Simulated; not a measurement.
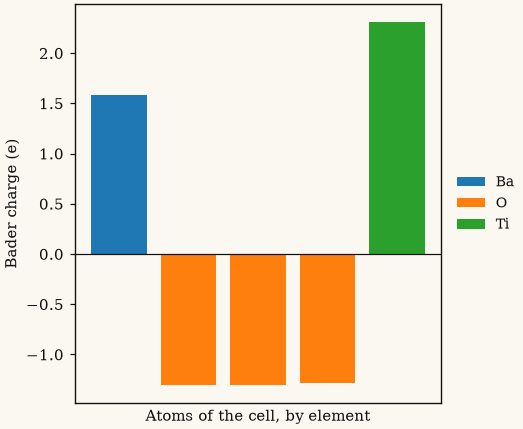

Bader charges of the atoms (positive: electrons lost).

The material is BaTiO3, space group P4mm, 5 atoms in the cell.

DFT with r2SCAN, PAW plane waves, no spin polarisation, 6×6×6 k mesh, Gaussian smearing of 0.1 eV.

> Which way does charge flow, and how much?

The Bader charges are Ti +2.31 e, Ba +1.58 e and O −1.30 e. Summed over the cell, Ti gives up most (2.3 e) and O takes most (3.9 e).

The atoms aren't at rest in this cell (largest force 0.7 eV/Å), so the relaxed material can differ. The cell is at −6 GPa in this functional.

Timing: the run behind this (5 atoms in its input) took 96 s of wall time on one thread (processor not recorded). The program was a development build.
